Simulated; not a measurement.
**Energy of IrW along an even scaling of the cell**

System: IrW (4 atoms in the cell).
Method: Kohn-Sham DFT of a periodic cell, PBE, built-in PAW, no spin polarisation.

The 6 runs differ only in the geometry, by an even scaling of the cell at fixed fractional positions. The structure derives from an entry of the Crystallography Open Database.

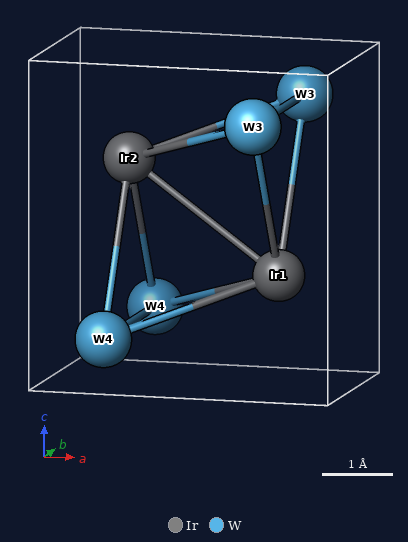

Figure 1. The structure of run 4 (ball-and-stick view of the cell of the calculation, seen slightly off an axis; atoms are numbered from 1 in the order of the input).

### Input of run 4
```yaml
crystal:
  lattice:
    - [4.481484303, 0.0, 0.0]
    - [0.0, 2.7782786784, 0.0]
    - [0.0, 0.0, 4.8428618557]
  atoms:
    - { symbol: Ir, position: [0.75, 0.5, 0.333] }
    - { symbol: Ir, position: [0.25, 0.5, 0.667] }
    - { symbol: W, position: [0.75, 0.0, 0.833] }
    - { symbol: W, position: [0.25, 0.0, 0.167] }
hamiltonian:
  xc: pbe
  pseudopotentials: { kind: paw }
kpoints:
  mp_grid: { grid: [6, 10, 6] }
scf:
  occupations: { method: fermi_dirac, width: 0.05 }
output:
  forces: true
  stress: true
  eigenvalues: true
```

Command:
```bash
dft run input.yaml --threads 2 --pin off --max-ram 5120MiB --backend cpu --events-out ev --progress --plain --runs-dir out
```

Lattice vectors (Å) and fractional positions of run 4:
```
   4.481484    0.000000    0.000000
   0.000000    2.778279    0.000000
   0.000000    0.000000    4.842862
Ir  0.750000  0.500000  0.333000
Ir  0.250000  0.500000  0.667000
W   0.750000  0.000000  0.833000
W   0.250000  0.000000  0.167000
```

Run 3 differs from it as follows:
```diff
-    - [4.481484303, 0.0, 0.0]
-    - [0.0, 2.7782786784, 0.0]
-    - [0.0, 0.0, 4.8428618557]
+    - [4.452, 0.0, 0.0]
+    - [0.0, 2.76, 0.0]
+    - [0.0, 0.0, 4.811]
```

### Results, with one run withheld

| run | volume per atom (Å³) | free energy per atom, from the lowest run given (meV) | pressure (GPa) |
| --- | --- | --- | --- |
| 1 | 13.892 | 126.81 | 35.28 |
| 2 | 14.188 | 70.99 | 25.42 |
| 3 | 14.779 | ? | ? |
| 4 | 15.074 | 0.00 | 1.54 |
| 5 | 15.370 | 3.13 | −4.82 |
| 6 | 15.666 | 17.38 | −10.52 |

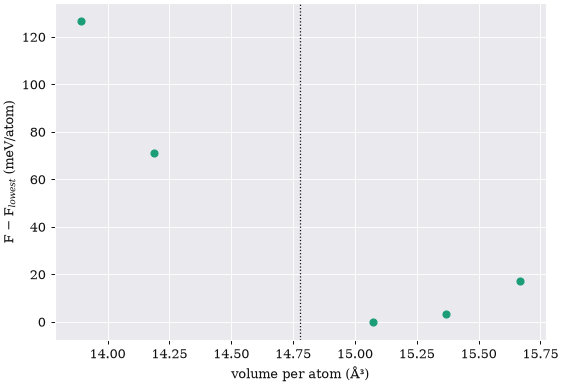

Figure 2. Free energy per atom of the runs given; the dotted line marks run 3.

What should run 3 give?

A cubic polynomial in V^(−2/3) (the Birch–Murnaghan form), fitted to the 5 runs given, misses them by at most 0.02 meV per atom. With x = V^(−2/3) − 0.16581 Å⁻², it reads F = 7.67 + 6567.4 x + 1.3535e+06 x² + 2.1193e+06 x³ (meV per atom). At run 3 it gives 9.32 meV per atom, and the run itself gives 9.27. The slope of the fit gives a pressure −dF/dV of 8.66 GPa there, and the run prints 8.65 GPa. The fit has its minimum at 15.144 Å³ per atom, where V d²F/dV² gives 336 GPa. Cell shape and fractional positions are held, so this is the stiffness under even scaling; the relaxed bulk modulus wasn't computed.

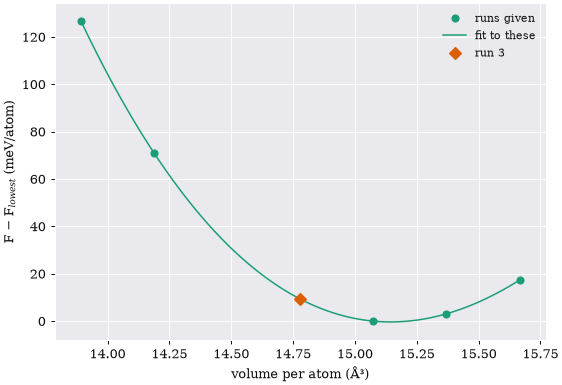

Figure 3. The fit and the withheld run.

### Output, shortened to warnings, some set-up lines, iterations and results (run 3)
```
Basis set: ecut = 420 eV, 1163 PW (Γ), exchange–correlation on 60×40×72 points (8 copies of the dense FFT grid, shifted against one another)
Symmetry: 8 space group operations
k-points: 96 of 360
Initial density: superposition of atomic densities (neutral atoms: chi_scale 0, normalization atom), corrected by the library's trained network
[...]
SCF iter   1: F=—  HF=-44641.381508 eV  |F-HF|=—  |Δ(HF+E_count)|=         —  Δρ=8.70e-3  dr2=2.33e-2  ethr=1.77e-3  ⟨swp⟩=5.6  Hψ=12388  notcnv=0  defer=13
SCF iter   2: F=—  HF=-44641.385515 eV  |F-HF|=—  |Δ(HF+E_count)|=   4.01e-3  Δρ=5.03e-3  dr2=7.60e-3  ethr=3.76e-5  ⟨swp⟩=1.9  Hψ=5069  notcnv=0  defer=67
SCF iter   3: F=—  HF=-44641.387076 eV  |F-HF|=—  |Δ(HF+E_count)|=   1.56e-3  Δρ=3.98e-4  dr2=5.68e-5  ethr=1.23e-5  ⟨swp⟩=2.4  Hψ=4749  notcnv=0  defer=67
SCF iter   4: F=—  HF=-44641.387107 eV  |F-HF|=—  |Δ(HF+E_count)|=   3.05e-5  Δρ=6.49e-5  dr2=3.16e-6  ethr=9.15e-8  ⟨swp⟩=2.0  Hψ=4937  notcnv=0  defer=67
SCF iter   5: F=—  HF=-44641.387107 eV  |F-HF|=—  |Δ(HF+E_count)|=   1.31e-7  Δρ=1.86e-5  dr2=1.74e-7  ethr=5.10e-9  ⟨swp⟩=2.4  Hψ=5287  notcnv=0  defer=67
SCF iter   6: F=-44641.387107 eV  HF=-44641.387107 eV  |F-HF|=3.51e-9  |Δ(HF+E_count)|=   2.60e-9  Δρ=3.12e-6  dr2=7.54e-9  ethr=1.61e-10  ⟨swp⟩=7.8  Hψ=12957  notcnv=0
SCF 1 converged in 6 iterations: F = -44641.387107 eV  dr2 = 7.54e-9
SCF converged after 6 iterations
Free energy (F): -44641.387107 eV
Harris-Foulkes:  -44641.387107 eV  (|F-HF|=3.51e-9)
Internal energy: -44641.361297 eV  (E = F + TS)
E sigma→0 (E₀):  -44641.374202 eV
Entropy (-TS):   -0.025810 eV (-6.453 meV/atom)
Fermi energy:    24.117004 eV
--- Per-component energies (eV) ---
  E_band       = -320.141249
  E_kinetic    = 2148.692501
  E_local      = -3405.064550  (includes V_loc(G=0)·N_el)
  E_nonlocal   = 145.360326
  E_hartree    = 1292.500219
  E_xc         = -1071.911015
  E_vxc        = -1080.638312  (∫ρ·V_xc dr)
  E_paw        = -35571.583869  (= ΣΔE_a)
  E_vpaw       = -713.491514  (= ΣTr[D̂ρ^β])
  E_aug_tail   = -0.000005  (compensation charges beyond the density's cutoff)
  E_ewald      = -8179.354904
  E_smearing   = -0.025810  (= −TS)
  E_closure    = -0.000000  (closes the sum)
  Σ components = -44641.387107   (vs F -44641.387107, Δ=0.00e0)
--- Forces (eV/Å), atoms counted from 1 ---
  atom   1  Ir     0.00000000     0.00000000    -0.87594416
  atom   2  Ir     0.00000000     0.00000000     0.87594416
  atom   3  W      0.00000000     0.00000000    -0.35382583
  atom   4  W      0.00000000     0.00000000     0.35382583
  max |Σ_I F_I| component: 0.00e0 eV/Å
--- Stress (GPa, compression-positive) ---
        8.579707       0.000000       0.000000
        0.000000       8.385701       0.000000
        0.000000       0.000000       8.973507
  P = ⅓ Tr σ = 8.6463 GPa (86.463 kbar)
```

Notes: Spin–orbit coupling is left out, which matters for Ir and W.

Cost: 6 timed runs behind this (PBE single point; inputs of 4 atoms) needed 4 to 4.6 s of wall time each (median 4.4 s), on 2 threads of Arm Neoverse V1. The hosts were shared, and the program was a development build.
